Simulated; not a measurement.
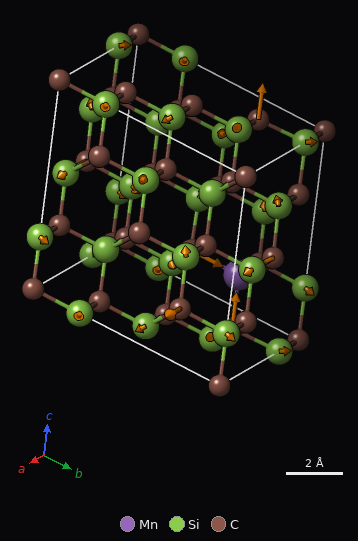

A relaxation of a defect cell of composition MnSi15C16 (cell charge +1). The starting structure is drawn; orange arrows show the displacements, 30 times their true length.

The picture is a ball-and-stick view of the cell of the calculation, seen slightly off an axis.

Case: Mn on a Si site (d), charge +1, atoms relaxed at the host's cell.

Level of theory: DFT PBE, scalar-relativistic, plane waves, PAW. (plane-wave cutoff 420 eV; k-point mesh 2 × 2 × 2; occupations gaussian; smearing width 0.01 eV; collinear spin; atoms relaxed in a fixed cell; force threshold 0.025 eV/Å; at most 45 steps)

Question: What happened in the run?

Answer: After 3 accepted moves (4 points after the start) the energy has fallen by 0.122 eV per cell of the calculation. The largest force component goes from 0.51 to 0.013 eV/Å. The line search rejected the trial step at point 3 of the run, counted from 0. The largest moves, 0.046 Å, are those of C atoms. By element the largest moves are C 0.046 Å, Si 0.016 Å. Mn stays in place. The cell doesn't change. Among the contacts that change: C–Mn 1.949 → 1.903 Å, C–Si 1.889 → 1.917 Å, C–Si 1.892 → 1.885 Å.

Limits of the set-up: the periodic images lie only 7.6 Å apart, so the values are limited by the cell's size; the cell is charged, on a uniform background, and energies carry no finite-size correction.

Timing: a run of the PBE relaxation behind this (32 atoms in its input) took 54 s (wall time) on 4 threads of Arm Neoverse N1, with a peak memory of 1.1 GiB. Launch command: `dft run input.yaml --threads 4 --pin off --max-ram 8192MiB --backend cpu --events-out ev --progress --plain --runs-dir out`. The machine was shared, and the program was a development build.
